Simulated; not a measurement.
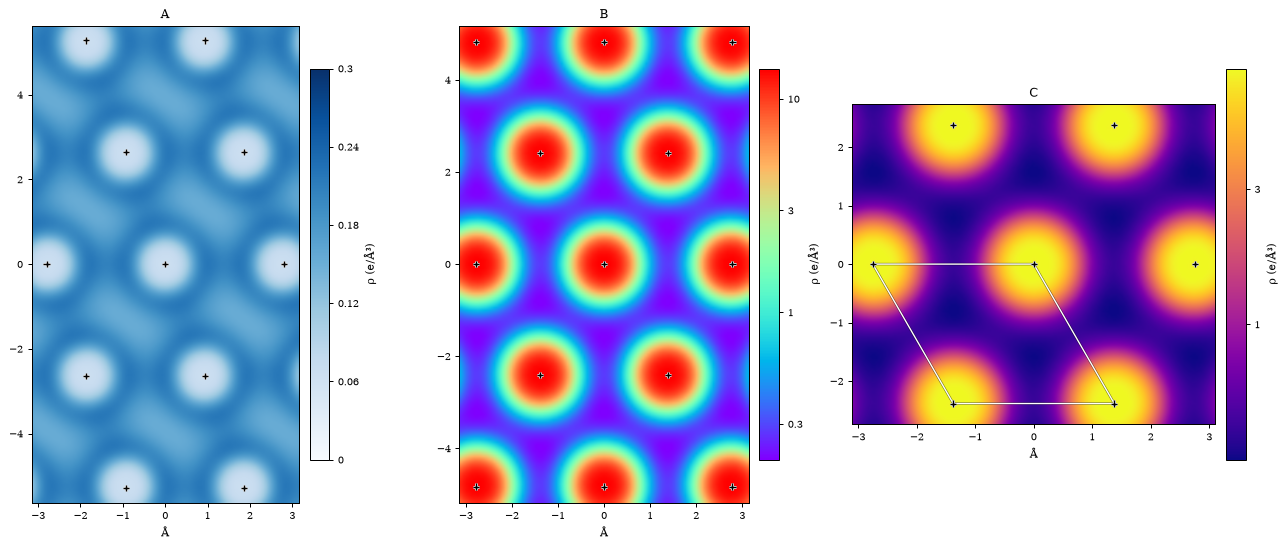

The valence charge density (pseudo) of 3 systems, each on a plane through atoms (crosses mark nuclei in the plane).

The calculation used DFT PBE, scalar-relativistic, plane waves, PAW.

System 1: Os, the (001) plane of the conventional cell. Space group P6₃/mmc; a cell that goes back to a database of computed crystals (as listed there, or changed since), not necessarily the ambient phase; computed without spin polarisation.

```xyz
2
Lattice="2.7528 0.0000 0.0000 -1.3764 2.3840 0.0000 0.0000 0.0000 4.3510" Properties=species:S:1:pos:R:3 pbc="T T T"
Os    0.0000    1.5893    1.0877
Os    1.3764    0.7947    3.2632
```

System 2: Pd, the (111) plane of the conventional cell. Space group Fm-3m.

```xyz
4
Lattice="3.9422 0.0000 0.0000 0.0000 3.9422 0.0000 0.0000 0.0000 3.9422" Properties=species:S:1:pos:R:3 pbc="T T T"
Pd    0.0000    0.0000    0.0000
Pd    1.9711    1.9711    0.0000
Pd    1.9711    0.0000    1.9711
Pd    0.0000    1.9711    1.9711
```

System 3: Al, the (001) plane of the calculation cell. Space group Im-3m; a cell that goes back to a database of computed crystals (as listed there, or changed since), not necessarily the ambient phase.

```yaml
crystal:
  lattice:
    - [-3.23410, 3.23410, 3.23410]
    - [3.23410, -3.23410, 3.23410]
    - [3.23410, 3.23410, -3.23410]
  atoms:
    - { symbol: Al, position: [0.00000, 0.00000, 0.00000] }
    - { symbol: Al, position: [0.50000, 0.50000, 0.00000] }
    - { symbol: Al, position: [0.50000, 0.00000, 0.50000] }
    - { symbol: Al, position: [0.00000, 0.50000, 0.50000] }
    - { symbol: Al, position: [0.50000, 0.50000, 0.50000] }
    - { symbol: Al, position: [0.00000, 0.00000, 0.50000] }
    - { symbol: Al, position: [0.00000, 0.50000, 0.00000] }
    - { symbol: Al, position: [0.50000, 0.00000, 0.00000] }
```

> Which map belongs to which system?

Panel A is system 3, Al: the plane holds Al. Al–Al (2.80 Å): ρ is about 0.21 e/Å³ halfway. Panel B is system 2, Pd: the plane holds Pd. Pd–Pd (2.79 Å): ρ at the midpoint is about 0.28 e/Å³. Panel C is system 1, Os: the plane holds Os. Os–Os (2.75 Å): ρ is about 0.43 e/Å³ halfway.

Timing: 3 timed runs behind this (PBE cell relaxation) took 8.8 to 29 s of wall time each, on one thread of various Arm Neoverse and Intel Xeon processors. Launch command: `dft run input.yaml --threads 1 --pin off --max-ram 2560MiB --backend cpu --events-out ev --progress --plain --runs-dir out`. The hosts were shared, and the program was a development build.
